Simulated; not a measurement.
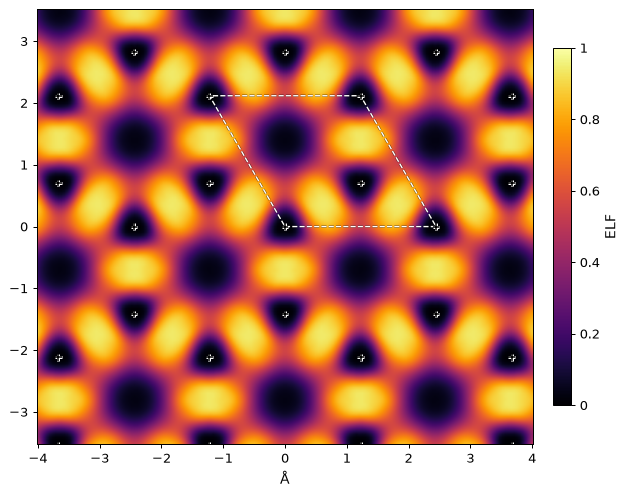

The ELF on a plane through atoms (crosses mark nuclei in the plane).

Level of theory: DFT LDA, scalar-relativistic, plane waves, PAW.

Candidates:
A. AlCu₃, a = 3.59 Å, b = 3.59 Å, c = 3.59 Å, α = 90.00°, β = 90.00°, γ = 90.00°. Space group Pm-3m; a cell that goes back to a database of computed crystals (as listed there, or changed since), not necessarily the ambient phase; computed without spin polarisation.
B. C, a = 2.45 Å, b = 2.45 Å, c = 10.42 Å, α = 90.00°, β = 90.00°, γ = 120.00°. Space group P-3m1.
C. Ta₂Si, a = 6.09 Å, b = 6.09 Å, c = 5.01 Å, α = 90.00°, β = 90.00°, γ = 90.00°. Space group I4/mcm; a cell that goes back to a database of computed crystals (as listed there, or changed since), not necessarily the ambient phase.

Which system is this?

Answer. Candidate B: C on the (001) plane of the conventional cell, which holds C. C–C (1.41 Å): the ELF peaks at about 0.95 between the atoms, as expected for a covalent bond.

Wall time of the runs: LDA single point (6 atoms), 4 s on 2 threads; LDA cell relaxation (2 runs, 4 to 6 atoms), 53 s to 2.9 min each on 1 to 2 threads. They ran on various AMD EPYC and Intel Xeon processors. Each time covers all that its run computed. The hosts were shared, and the program was a development build.
